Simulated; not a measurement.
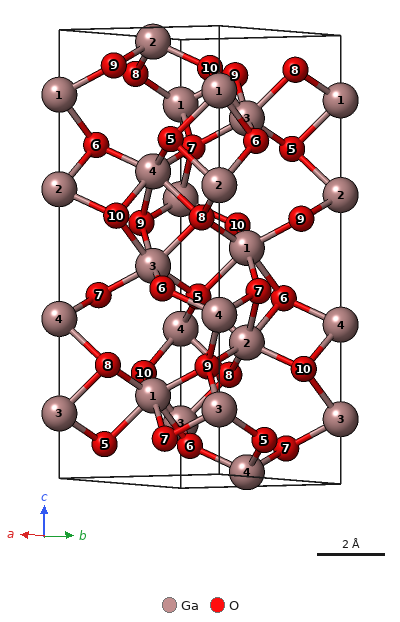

The input geometry (ball-and-stick view of the cell 3 times as large as that of the calculation, set on its symmetry axes, seen at an oblique angle; atoms are numbered from 1 in the order of the input). An atom can appear more than once, as a periodic image.

## Band-structure calculation of Ga₂O₃ (part 1 of 2)

The run: band-structure calculation of Ga₂O₃ (R-3c, 10 atoms in the cell). Method and program: DFT, PBE with spin-orbit coupling, plane waves, PAW.

The structure derives from a Materials Project entry. The geometry comes from this level: r2SCAN. Figures and captions count atoms from 1; the log counts them from 0 in places.

What the program printed
```
scf.n_extra_bands = 12 over 88 filled bands (N_el = 88.0): the run solves 100 bands
Engine: dft, x86_64-unknown-linux-gnu
Pseudopotentials: kind: paw_fr
Pseudopotential: Ga, paw_fr, valence charge 13, recommended cutoff 420 eV (normal), Ga.paw#standard-fr
Pseudopotential: O, paw_fr, valence charge 6, recommended cutoff 420 eV (normal), O.paw#standard-fr
Functional definition: PBE
  parameter kappa = 0.804
  parameter beta = 0.06672455060314922
  exchange = pbe_x(kappa = kappa, mu = beta*pi^2/3)
  correlation = pbe_c(beta = beta)
non-collinear run that drives no moment, with spin-orbit: no starting moment large enough to seed its density (crystal.atoms[].spin), no starting occupations that ask for one, no magnetisation constraint and no magnetic field, so the semilocal B_xc is pinned to zero
Crystal: 10 atoms, lattice volume = 96.409 Å³
Basis set: ecut = 420 eV, 1887 PW (Γ), exchange–correlation on 72×72×72 points (8 copies of the dense FFT grid, shifted against one another)
Bands: 100, of which v1, the nominal top of the filled ones, is band 88 counted from 1 (87 counted from 0)
Symmetry: 12 space group operations + 12 with time reversal
Magnetic group: BNS 167.104 (UNI 1334), of the structure as read, at distance tolerance 4.6e-5 Å
k-points: 32 of 216
Projection manifold: j_resolved (fully-relativistic pseudo-atomic orbitals)
Non-local potential: Ga, projectors of the file, l = 0: 2, l = 1: 4, l = 2: 6, l = 3: 2
Non-local potential: O, projectors of the file, l = 0: 2, l = 1: 4, l = 2: 2
PAW form: soft (Blöchl's): semilocal exchange-correlation on the pseudo side does not see the compensation charge
PAW one-centre angular grid: Ga, 590 points (default); XC on 64 Gauss nodes
PAW one-centre angular grid: O, 110 points (default); XC on 64 Gauss nodes
Initial density: superposition of atomic densities (chi_scale 0.1, normalization cell, long waves kept (reshape's long-wave potential 0.01 eV rms))
Initial wavefunctions: pseudopotential atomic-orbital guess
Functional: x = pbe(κ = 0.804, μ = 0.2195149727645171), c = pbe(β = 0.06672455060314922)
SCF iter   1: F=—  HF=-18542.120603 eV  |F-HF|=—  |Δ(HF+E_count)|=         —  Δρ=1.15e-1  dr2=5.90e0  dr2_m=0.00e0 (ungated)  ethr=3.10e-3  |M|=0.00e0 ∫|m|=0.00e0 μB  |m|>n=0.0e0 m-floor=0.0e0 τ_xc=0.0e0  β_m=0.30  ⟨swp⟩=4.3  Hψ=6129  notcnv=0  defer=212
preconditioner: auto → Resta (q_TF=auto, 2.687 Å⁻¹)  ε∞=5.0  [insulator: Δε(μ)=3.197 eV  Ē_g=17.780 eV  n_scr=26 (ndim 8)  ℏωp=35.5 eV  f_vac=0.000  ε∞_Penn≈5.0]
spin=Noncollinear: Resta preconditioning applied to the charge; magnetization (m_x, m_y, m_z) channels mix plain (no charge-response kernel on spin).
SCF iter   2: F=—  HF=-18540.882055 eV  |F-HF|=—  |Δ(HF+E_count)|=    1.24e0  Δρ=7.52e-2  dr2=2.48e0  dr2_m=0.00e0 (ungated)  ethr=3.10e-3  |M|=0.00e0 ∫|m|=0.00e0 μB  |m|>n=0.0e0 m-floor=0.0e0 τ_xc=0.0e0  β_m=0.55  ⟨swp⟩=3.0  Hψ=3322  notcnv=0  defer=192
SCF iter   3: F=—  HF=-18540.032892 eV  |F-HF|=—  |Δ(HF+E_count)|=   8.49e-1  Δρ=1.70e-2  dr2=1.67e-1  dr2_m=0.00e0 (ungated)  ethr=2.82e-3  |M|=0.00e0 ∫|m|=0.00e0 μB  |m|>n=0.0e0 m-floor=0.0e0 τ_xc=0.0e0  β_m=0.60  ⟨swp⟩=2.7  Hψ=2736  notcnv=0  defer=156
SCF iter   4: F=—  HF=-18540.006669 eV  |F-HF|=—  |Δ(HF+E_count)|=   2.62e-2  Δρ=4.24e-3  dr2=1.57e-2  dr2_m=0.00e0 (ungated)  ethr=1.89e-4  |M|=0.00e0 ∫|m|=0.00e0 μB  |m|>n=0.0e0 m-floor=0.0e0 τ_xc=0.0e0  β_m=0.74  ⟨swp⟩=2.0  Hψ=2819  notcnv=0  defer=246
SCF iter   5: F=—  HF=-18540.017575 eV  |F-HF|=—  |Δ(HF+E_count)|=   1.09e-2  Δρ=2.19e-3  dr2=3.95e-3  dr2_m=0.00e0 (ungated)  ethr=1.78e-5  |M|=0.00e0 ∫|m|=0.00e0 μB  |m|>n=0.0e0 m-floor=0.0e0 τ_xc=0.0e0  β_m=0.79  ⟨swp⟩=2.0  Hψ=2883  notcnv=0  defer=256
SCF iter   6: F=—  HF=-18540.018910 eV  |F-HF|=—  |Δ(HF+E_count)|=   1.33e-3  Δρ=3.74e-4  dr2=1.41e-4  dr2_m=0.00e0 (ungated)  ethr=4.49e-6  |M|=0.00e0 ∫|m|=0.00e0 μB  |m|>n=0.0e0 m-floor=0.0e0 τ_xc=0.0e0  β_m=0.90  ⟨swp⟩=2.0  Hψ=2839  notcnv=0  defer=256
SCF iter   7: F=—  HF=-18540.019142 eV  |F-HF|=—  |Δ(HF+E_count)|=   2.33e-4  Δρ=8.09e-5  dr2=8.43e-6  dr2_m=0.00e0 (ungated)  ethr=1.60e-7  |M|=0.00e0 ∫|m|=0.00e0 μB  |m|>n=0.0e0 m-floor=0.0e0 τ_xc=0.0e0  β_m=0.95  ⟨swp⟩=2.0  Hψ=2914  notcnv=0  defer=216
SCF iter   8: F=—  HF=-18540.019096 eV  |F-HF|=—  |Δ(HF+E_count)|=   4.67e-5  Δρ=2.41e-5  dr2=6.05e-7  dr2_m=0.00e0 (ungated)  ethr=9.58e-9  |M|=0.00e0 ∫|m|=0.00e0 μB  |m|>n=0.0e0 m-floor=0.0e0 τ_xc=0.0e0  β_m=0.97  ⟨swp⟩=2.0  Hψ=2975  notcnv=0  defer=156
SCF iter   9: F=-18540.019096 eV  HF=-18540.019096 eV  |F-HF|=1.45e-8  |Δ(HF+E_count)|=   7.18e-7  Δρ=4.23e-6  dr2=1.69e-8  dr2_m=0.00e0 (ungated)  ethr=1.14e-10  |M|=0.00e0 ∫|m|=0.00e0 μB  |m|>n=0.0e0 m-floor=0.0e0 τ_xc=0.0e0  ⟨swp⟩=16.5  Hψ=12285  notcnv=0
SCF 1 converged in 9 iterations: F = -18540.019096 eV  dr2 = 1.69e-8
  greatest PAW one-centre occupation: 0.997 electrons in one spin orbital (limit 2), on the Ga atom at site 2 (counted from 0), in its partial waves of l = 2
NSCF: frozen V_eff on 9 k-points
SCF converged after 9 iterations
Magnetization: |M| = 0.0000 μB,  M = (+0.0000, +0.0000, +0.0000) μB
Absolute magnetization: 0.0000 μB (∫|m|)
  site 0: m = (+0.0000, +0.0000, +0.0000) μB, |m| = 0.0000 μB  (R = 0.79 Å)
  site 1: m = (+0.0000, +0.0000, +0.0000) μB, |m| = 0.0000 μB  (R = 0.79 Å)
  site 2: m = (+0.0000, +0.0000, +0.0000) μB, |m| = 0.0000 μB  (R = 0.79 Å)
  site 3: m = (+0.0000, +0.0000, +0.0000) μB, |m| = 0.0000 μB  (R = 0.79 Å)
  site 4: m = (+0.0000, +0.0000, +0.0000) μB, |m| = 0.0000 μB  (R = 0.79 Å)
  site 5: m = (+0.0000, +0.0000, +0.0000) μB, |m| = 0.0000 μB  (R = 0.79 Å)
  site 6: m = (+0.0000, +0.0000, +0.0000) μB, |m| = 0.0000 μB  (R = 0.79 Å)
  site 7: m = (+0.0000, +0.0000, +0.0000) μB, |m| = 0.0000 μB  (R = 0.79 Å)
  site 8: m = (+0.0000, +0.0000, +0.0000) μB, |m| = 0.0000 μB  (R = 0.79 Å)
  site 9: m = (+0.0000, +0.0000, +0.0000) μB, |m| = 0.0000 μB  (R = 0.79 Å)
Free energy (F): -18540.019096 eV
Harris-Foulkes:  -18540.019096 eV  (|F-HF|=1.45e-8)
Internal energy: -18540.019096 eV  (E = F + TS)
E sigma→0 (E₀):  -18540.019096 eV
Fermi energy:    9.236189 eV
--- Per-component energies (eV) ---
  E_band       = 14.738483
  E_kinetic    = 1525.483879
  E_local      = -8510.188690  (includes V_loc(G=0)·N_el)
  E_nonlocal   = 2024.878668
  E_hartree    = 3849.505555
  E_xc         = -713.826794
  E_vxc        = -792.429840  (∫ρ·V_xc dr)
  E_paw        = -8948.046465  (= ΣΔE_a)
  E_vpaw       = -1932.031819  (= ΣTr[D̂ρ^β])
  E_aug_tail   = 0.014664  (compensation charges beyond the density's cutoff)
  E_ewald      = -7767.839914
  E_smearing   = -0.000000  (= −TS)
  E_closure    = -0.000000  (closes the sum)
  Σ components = -18540.019096   (vs F -18540.019096, Δ=0.00e0)
--- Forces (eV/Å), atoms counted from 1 ---
  atom   1  Ga    -0.00000000    -0.00000000     0.05043113
  atom   2  Ga    -0.00000000    -0.00000000    -0.05043113
  atom   3  Ga     0.00000000    -0.00000000    -0.05043113
  atom   4  Ga     0.00000000     0.00000000     0.05043113
  atom   5  O     -0.01237773     0.02143885     0.00000000
  atom   6  O      0.02475545     0.00000000    -0.00000000
  atom   7  O     -0.01237773    -0.02143885     0.00000000
  atom   8  O      0.01237773    -0.02143885    -0.00000000
  atom   9  O      0.01237773     0.02143885     0.00000000
  atom  10  O     -0.02475545    -0.00000000    -0.00000000
  max |Σ_I F_I| component: 5.78e-18 eV/Å
--- Stress (GPa, compression-positive) ---
        9.793229      -0.000000       0.000000
       -0.000000       9.793229      -0.000000
        0.000000      -0.000000       8.629225
  P = ⅓ Tr σ = 9.4052 GPa (94.052 kbar)
--- Band table (eV; the first three rows and the last of 32) ---
  k-point 0: bands = ["-9.7662", "-9.7662", "-7.7741", "-7.7741", "-7.7737", "-7.7737", "-7.7369", "-7.7369", "-7.7155", "-7.7155", "-7.7127", "-7.7127", "-3.6578", "-3.6578", "-3.5620", "-3.5620", "-3.5511", "-3.5511", "-3.5339", "-3.5339", "-3.4556", "-3.4556", "-3.2681", "-3.2681", "-3.2347", "-3.2347", "-3.2292", "-3.2292", "-3.1936", "-3.1936", "-3.1383", "-3.1383", "-3.0698", "-3.0698", "-3.0561", "-3.0561", "-3.0423", "-3.0423", "-3.0166", "-3.0166", "-2.9598", "-2.9598", "-2.8741", "-2.8741", "-2.7783", "-2.7783", "-2.6782", "-2.6782", "-2.1751", "-2.1751", "-2.1366", "-2.1366", "2.0155", "2.0155", "2.7091", "2.7091", "3.9440", "3.9440", "3.9821", "3.9821", "4.9796", "4.9796", "5.2782", "5.2782", "5.6386", "5.6386", "5.6533", "5.6533", "5.9337", "5.9337", "8.2062", "8.2062", "8.2318", "8.2318", "8.6942", "8.6942", "8.6978", "8.6978", "8.8989", "8.8989", "8.9221", "8.9221", "8.9342", "8.9342", "8.9815", "8.9815", "8.9895", "8.9895", "12.0900", "12.0900", "15.9578", "15.9578", "16.1240", "16.1240", "18.2089", "18.2089", "19.3416", "19.3416", "19.4967", "19.4967"]
  k-point 1: bands = ["-9.6403", "-9.6403", "-7.8954", "-7.8954", "-7.7847", "-7.7847", "-7.7788", "-7.7788", "-7.7276", "-7.7276", "-7.7057", "-7.7057", "-3.6422", "-3.6422", "-3.5748", "-3.5748", "-3.5389", "-3.5389", "-3.5192", "-3.5192", "-3.4450", "-3.4450", "-3.2870", "-3.2870", "-3.2447", "-3.2447", "-3.2277", "-3.2277", "-3.1803", "-3.1803", "-3.1444", "-3.1444", "-3.0744", "-3.0744", "-3.0527", "-3.0527", "-3.0327", "-3.0327", "-3.0050", "-3.0050", "-2.9533", "-2.9533", "-2.8701", "-2.8701", "-2.7800", "-2.7800", "-2.6988", "-2.6988", "-2.2702", "-2.2702", "-2.1895", "-2.1895", "2.1792", "2.1792", "2.6679", "2.6679", "3.5790", "3.5790", "4.4730", "4.4730", "4.6505", "4.6505", "5.4569", "5.4569", "5.8855", "5.8855", "6.2699", "6.2699", "6.5388", "6.5388", "7.4678", "7.4678", "8.1053", "8.1053", "8.2196", "8.2196", "8.4727", "8.4727", "8.6745", "8.6745", "8.7087", "8.7087", "8.7946", "8.7946", "9.0500", "9.0500", "9.1598", "9.1598", "12.9310", "12.9310", "15.8582", "15.8582", "16.4780", "16.4780", "17.8438", "17.8438", "18.5279", "18.5279", "19.1958", "19.1958"]
```

The run behind this (10 atoms in its input) needed 57 s of wall time on 4 threads of Intel Xeon at 2.5 GHz (Skylake/Cascade Lake), with a peak memory of 1.2 GiB. Command: `dft run input.yaml --threads 4 --pin off --max-ram 6451MiB --backend cpu --events-out ev --progress --plain --runs-dir out`. The host was shared with other jobs. The program was a development build.
